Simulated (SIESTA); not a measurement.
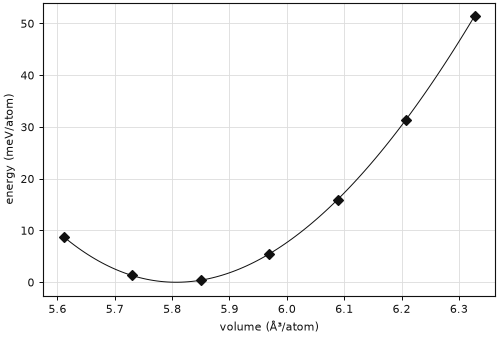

The plot gives the computed energy against volume for BN, space group P6_3mc (No. 186).

Starting cell:
```xyz
4
Lattice="2.5539 0.0000 0.0000 -1.2770 2.2118 0.0000 0.0000 0.0000 4.2269" Properties=species:S:1:pos:R:3 pbc="T T T"
N     0.0000    1.4745    0.5295
N     1.2770    0.7373    2.6430
B     0.0000    1.4745    2.1123
B     1.2770    0.7373    4.2257
```

Computed with SIESTA 5.4.2: DFT in numerical atomic orbitals with pseudopotentials, no spin polarisation; energies at scaled volumes of the given cell, shape and fractions fixed, counted from the fit's minimum, third-order Birch-Murnaghan fit. Level: LDA.

| setting | value |
| --- | --- |
| k mesh | 12×12×6 |
| occupations | Fermi–Dirac |
| smearing width | 0.05 eV |
| potentials | PseudoDojo 0.4 standard, converted to PSML, two zetas on semicore shells |
| program settings | basis DZP, mesh cutoff 800 Ry |

What equilibrium volume and bulk modulus follow from the curve?

A third-order Birch–Murnaghan fit gives V0 = 5.81 Å³/atom, B0 = 403 GPa and B′ = 3.6.

Keep in mind: mulliken charges mean little with such far-reaching orbitals; the atomic fractions, and in a volume scan the shape, are frozen while scaling, which makes layered, chain and framework solids too stiff.

A run of the LDA equation of state behind this (4 atoms in its input) took 28 min of wall time on one thread of Intel Xeon Platinum 8259CL (Skylake/Cascade Lake). The host was shared, so the time is rough.
